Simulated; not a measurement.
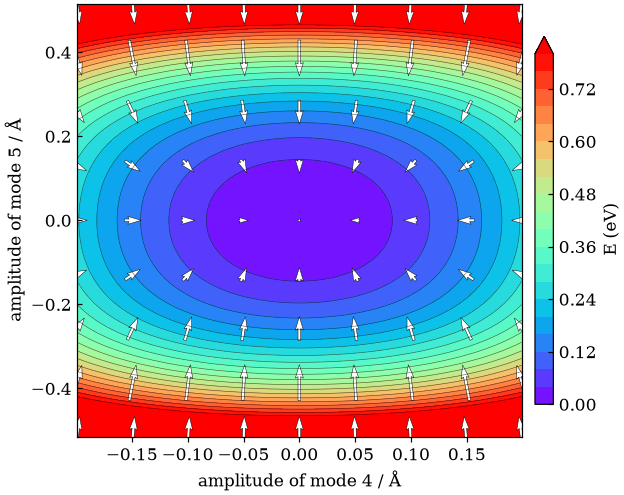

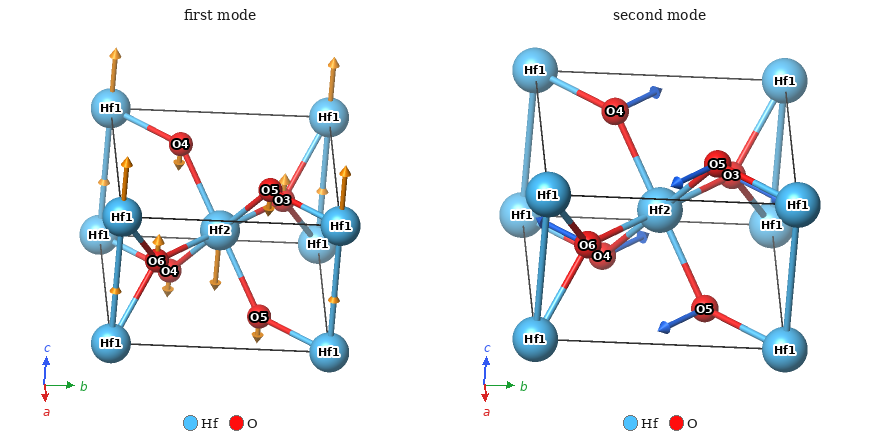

Energy landscape of HfO2 (P4_2/mnm, No. 136; 6 atoms in the cell). The energy is mapped over two normal modes frozen in (zone-centre modes of the 6-atom cell of this scan). The first coordinate is: amplitude of mode 4 (92 cm⁻¹), largest displacement; the second: amplitude of mode 5 (120 cm⁻¹), largest displacement. Nothing is relaxed (the cell and all other modes fixed). The grid has 9 × 9 points; 25 points were computed and 56 follow by symmetry. Points are written as (first, second). All energies are given in eV per cell relative to the lowest grid point. Method: DFT PBEsol, scalar-relativistic, plane waves, PAW. Settings: cutoff 520 eV, k-mesh 6×6×8 in the order of the run's cell vectors, gaussian smearing 0.05 eV, no spin polarisation.

In the figure: filled contours, arrows along the force (downhill), their lengths compressed, one colour for all values above the top of the scale. Between grid points the surface is interpolated. The second picture is the structure at the lowest point

**Summarise what can be read from the map.**

The lowest grid point is at (0.000 Å, 0.000 Å). No other kind of well shows on this grid. The highest grid point, (−0.199 Å, −0.515 Å), lies 1.30 eV above the lowest. The gap on the k-mesh is 3.9 eV at the lowest point and runs from 3.3 to 4.2 eV over the map.

The values on the grid:

| second ↓, first → | −0.199 | −0.149 | −0.100 | −0.050 | 0.000 | 0.050 | 0.100 | 0.149 | 0.199 |
| --- | --- | --- | --- | --- | --- | --- | --- | --- | --- |
| 0.515 | 1.30 | 1.21 | 1.15 | 1.11 | 1.10 | 1.11 | 1.15 | 1.21 | 1.30 |
| 0.386 | 0.68 | 0.58 | 0.51 | 0.48 | 0.46 | 0.48 | 0.51 | 0.58 | 0.68 |
| 0.258 | 0.39 | 0.28 | 0.21 | 0.17 | 0.16 | 0.17 | 0.21 | 0.28 | 0.39 |
| 0.129 | 0.27 | 0.16 | 0.09 | 0.04 | 0.03 | 0.04 | 0.09 | 0.16 | 0.27 |
| 0.000 | 0.24 | 0.13 | 0.06 | 0.01 | 0.00 | 0.01 | 0.06 | 0.13 | 0.24 |
| −0.129 | 0.27 | 0.16 | 0.09 | 0.04 | 0.03 | 0.04 | 0.09 | 0.16 | 0.27 |
| −0.258 | 0.39 | 0.28 | 0.21 | 0.17 | 0.16 | 0.17 | 0.21 | 0.28 | 0.39 |
| −0.386 | 0.68 | 0.58 | 0.51 | 0.48 | 0.46 | 0.48 | 0.51 | 0.58 | 0.68 |
| −0.515 | 1.30 | 1.21 | 1.15 | 1.11 | 1.10 | 1.11 | 1.15 | 1.21 | 1.30 |

The input of one point:

```yaml
crystal:
  lattice:
    - [4.8307835077, 0.0, 0.0]
    - [0.0, 4.8307835077, 0.0]
    - [0.0, 0.0, 3.2101828971]
  atoms:
    - { symbol: Hf, position: [0.0, 0.0, 0.0] }
    - { symbol: Hf, position: [0.5, 0.5, 0.5] }
    - { symbol: O, position: [0.1949828631, 0.8050171369, 0.5] }
    - { symbol: O, position: [0.3050171369, 0.3050171369, 0.0] }
    - { symbol: O, position: [0.6949828631, 0.6949828631, 0.0] }
    - { symbol: O, position: [0.8050171369, 0.1949828631, 0.5] }
basis:
  ecutwfc: 520.0
kpoints:
  mp_grid: { grid: [6, 6, 8] }
hamiltonian:
  xc: pbesol
  pseudopotentials: { kind: paw, paw: { folder: soft_1 } }
scf:
  occupations: { method: gaussian, width: 0.05 }
output:
  forces: true
  stress: true
  eigenvalues: true
```

Time for the 25 points that were run: 14 min on 2 threads of Arm Neoverse N1, with other jobs on the host.
